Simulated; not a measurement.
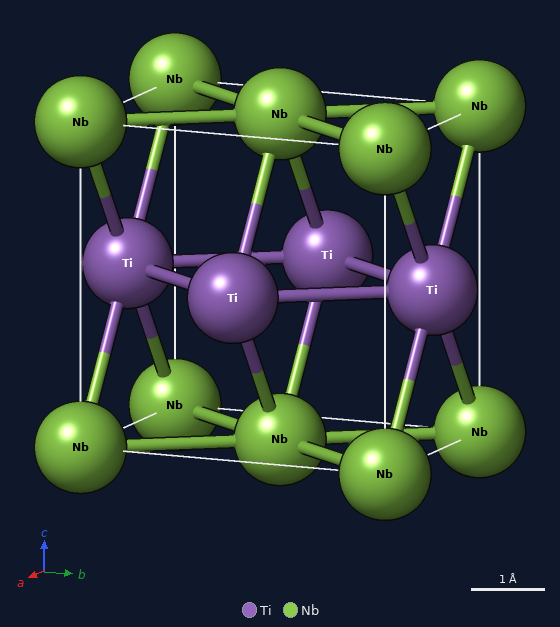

Reference structure: crystalline TiNb (set up in Cmmm). A ball-and-stick model of the conventional cell (2 times the calculation's cell), seen slightly off an axis. Lengths and directions refer to the drawn axes.

Level of theory: DFT PBEsol, scalar-relativistic, plane waves, PAW. (plane-wave cutoff 420 eV; k-point mesh 16 × 16 × 10; occupations gaussian; smearing width 0.1 eV; no spin polarisation)

Now this is done to it. The crystal is put under a hydrostatic pressure of 60 GPa. Cell and atoms are relaxed at that pressure.

What does the calculation give for the changed structure?

Answer. It costs 610 meV per atom. The pressure goes from 0.0 to 60.0 GPa. Both are metals. The volume changes by −23.2 %, with a 3.220 → 2.957 Å (−8.2 %), b 4.589 → 4.347 Å (−5.3 %), c 4.582 → 4.047 Å (−11.7 %). The atoms keep their places relative to the cell (all moves are under 0.005 Å). Among the bonded contacts that change: Nb–Ti 2.800 → 2.506 Å, Nb–Ti 3.243 → 2.969 Å, Ti–Ti 3.220 → 2.957 Å, Nb–Nb 3.220 → 2.957 Å. The space group stays Cmmm (No. 65).

Drawn alike, the variant:

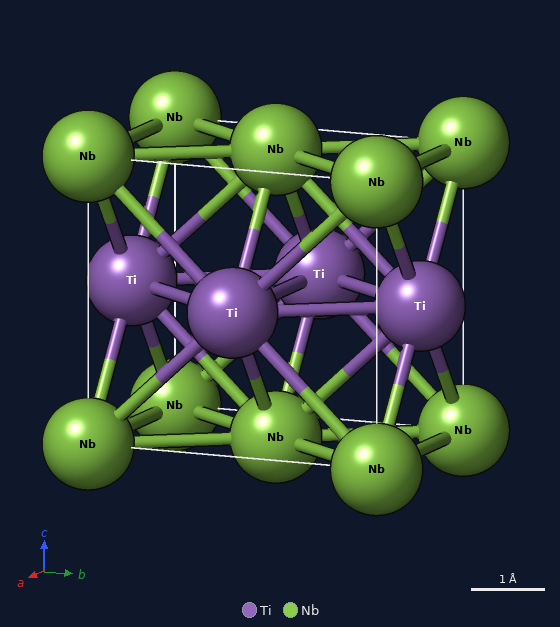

Of two of the runs behind this (inputs of 2 atoms), the shorter took 42 s of wall time and the longer 56 s, on one thread (processor not recorded). For example: PBEsol cell relaxation, 56 s. The program was a development build.
